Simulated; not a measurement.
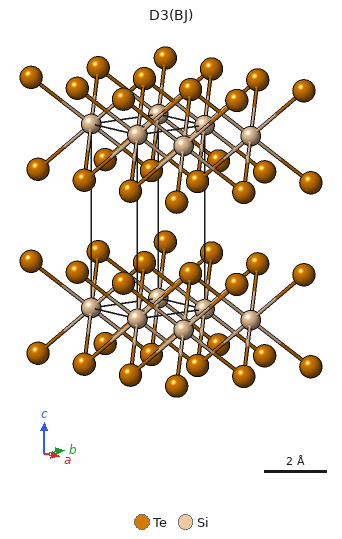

Crystalline SiTe₂ (set up in P-3m1), relaxed (cell and atoms) with several dispersion corrections. The picture shows the result with D3(BJ). The picture is a ball-and-stick view of the cell of the calculation, repeated 2 × 1 × 1 with one cell outlined, seen slightly off an axis.

Computed with an electronic-structure code: PBEsol, built-in PAW. (plane-wave cutoff 420 eV; k-point mesh 8 × 8 × 4; occupations fermi-dirac; smearing width 0.05 eV; no spin polarisation; cell and atoms relaxed; force threshold 0.01 eV/Å)

```
dispersion correction  volume (Å³/atom)  a (Å)  c (Å)
               D3(BJ)            24.245  3.726  6.050
                   D4                 ?      ?      ?
           D3(BJ)-ATM            24.848  3.695  6.304
                 none            27.347  3.737  6.783
```

Question: Fill in the missing row.

Answer: With D4 the volume falls between D3(BJ)-ATM (24.848) and none (27.347). The calculation gives 25.397 Å³/atom (a = 3.706 Å, c = 6.404 Å). In order of volume: D3(BJ) < D3(BJ)-ATM < D4 < none; the spread is 12.8 %.

Limits of the set-up: without a dispersion correction the spacing of layers or molecules that only dispersion holds together is unreliable.

Timing: 4 timed runs behind this (inputs of 3 atoms) needed 26 to 55 s of wall time each, on 2 threads of Intel Xeon at 2.5 GHz (Skylake/Cascade Lake). Of these: PBEsol+D4 cell relaxation, 26 s; PBEsol cell relaxation, 31 s; PBEsol+D3(BJ) cell relaxation, 55 s. Each time covers all that its run computed. The hosts were shared, so the times are rough. The program was a development build.
